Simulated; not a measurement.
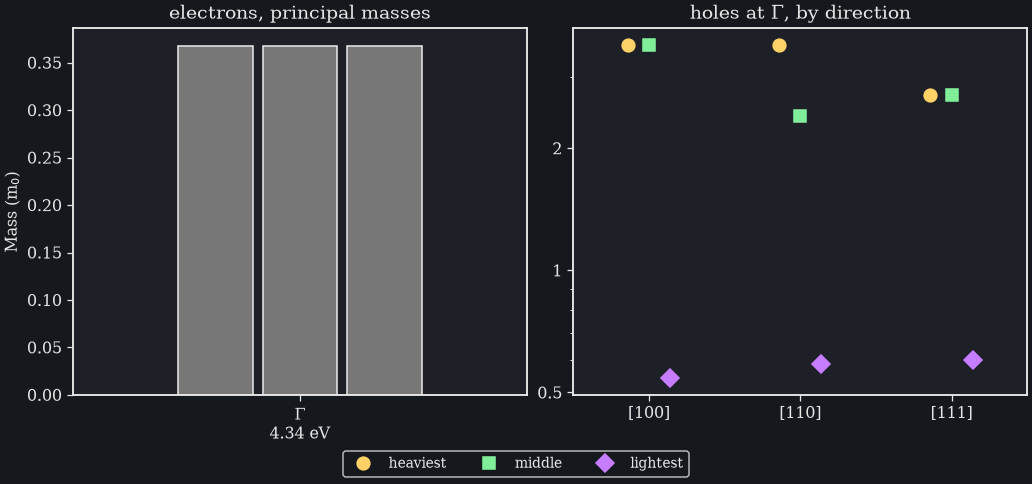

Effective masses at the band extrema of rocksalt KBr, space group Fm-3m (No. 225), 2 atoms in the primitive cell, in a cell relaxed beforehand (cubic a = 6.549 Å), in units of the free-electron mass, from finite differences of the levels. Left, the three principal masses of each conduction valley, with its energy above the valence top; right, the masses of the bands that meet at the valence top.

Level of theory: PBEsol, built-in PAW set, no spin polarisation, no spin-orbit coupling, 6×6×6 k mesh, 420 eV cutoff, fixed occupations.

Question: What are the masses of the lowest valley?

Answer: It lies at Γ, 4.34 eV above the valence top, and is isotropic with m* = 0.368.

Question: How do the hole masses depend on direction?

Answer: Along [100] 3.59, 3.59 and 0.542; along [110] 3.59, 2.4 and 0.586; along [111] 2.7, 2.7 and 0.602.

Spin-orbit coupling is left out, which matters for Br. The PAW data sets were made with another functional. LDA, GGA and most meta-GGA functionals understate gaps. Without spin-orbit coupling the bands that meet at the top aren't the heavy and light holes of experiment. An understated gap makes light masses too light.

Cost: the run behind this (2 atoms in its input) needed 1.1 s of wall time on one thread of Intel Xeon 6975P-C (Granite Rapids), with a peak memory of 0.31 GiB. Command: `dft run input.yaml --threads 1 --pin off --max-ram 3072MiB --backend cpu --events-out ev --progress --plain --runs-dir out`. The host was shared with other jobs. The program was a development build.
